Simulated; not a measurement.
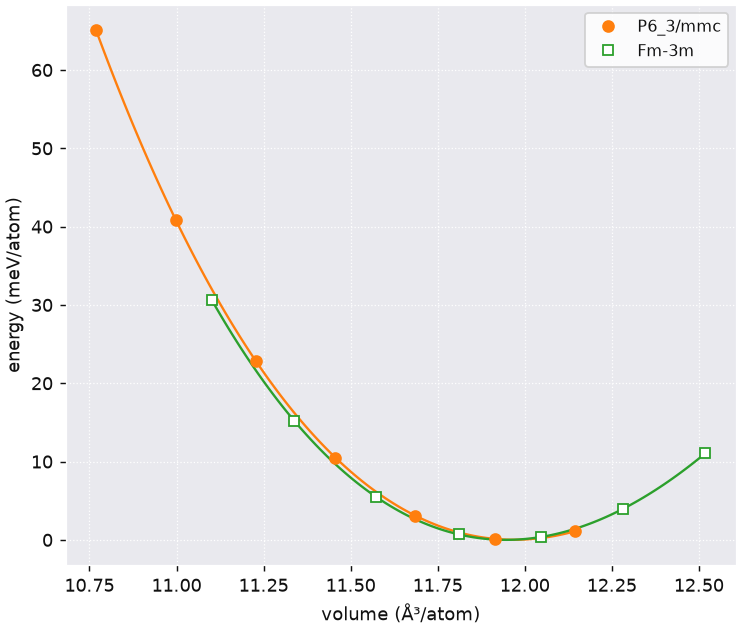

The plot gives the computed energy against volume, with one curve for each structure, for Cu. Each energy curve has its own zero, so the curves don't rank the structures.

Computed with an electronic-structure code: plane-wave DFT, no spin polarisation; energies at scaled volumes of the given cell, shape and fractions fixed, counted from the fit's minimum, third-order Birch-Murnaghan fit. Level: PBE.

- occupations: Fermi–Dirac
- smearing width: 0.05 eV
- potentials: built-in PAW
- wave cutoff: 420 eV
- density cutoff: 1680 eV

Settings that differ: P6_3/mmc: k mesh 12×12×4; Fm-3m: k mesh 13×13×13.

Tabulate the plotted points.

P6_3/mmc:
```json
{"volume (Å³/atom)": "10.77", "energy (meV/atom)": "65.08"}
{"volume (Å³/atom)": "11.00", "energy (meV/atom)": "40.85"}
{"volume (Å³/atom)": "11.23", "energy (meV/atom)": "22.87"}
{"volume (Å³/atom)": "11.46", "energy (meV/atom)": "10.49"}
{"volume (Å³/atom)": "11.69", "energy (meV/atom)": "3.08"}
{"volume (Å³/atom)": "11.91", "energy (meV/atom)": "0.12"}
{"volume (Å³/atom)": "12.14", "energy (meV/atom)": "1.08"}
```

Fm-3m:
```json
{"volume (Å³/atom)": "11.10", "energy (meV/atom)": "30.59"}
{"volume (Å³/atom)": "11.34", "energy (meV/atom)": "15.22"}
{"volume (Å³/atom)": "11.57", "energy (meV/atom)": "5.46"}
{"volume (Å³/atom)": "11.81", "energy (meV/atom)": "0.70"}
{"volume (Å³/atom)": "12.05", "energy (meV/atom)": "0.37"}
{"volume (Å³/atom)": "12.28", "energy (meV/atom)": "3.97"}
{"volume (Å³/atom)": "12.52", "energy (meV/atom)": "11.06"}
```

Keep in mind: the atomic fractions, and in a volume scan the shape, are frozen while scaling, which makes layered, chain and framework solids too stiff.

Cost: of two timed runs behind this (PBE equation of state), the shorter took 4.9 s of wall time and the longer 21 s, on 2 threads of Arm Neoverse V1 or Arm Neoverse V2. The hosts were shared, and the program was a development build.
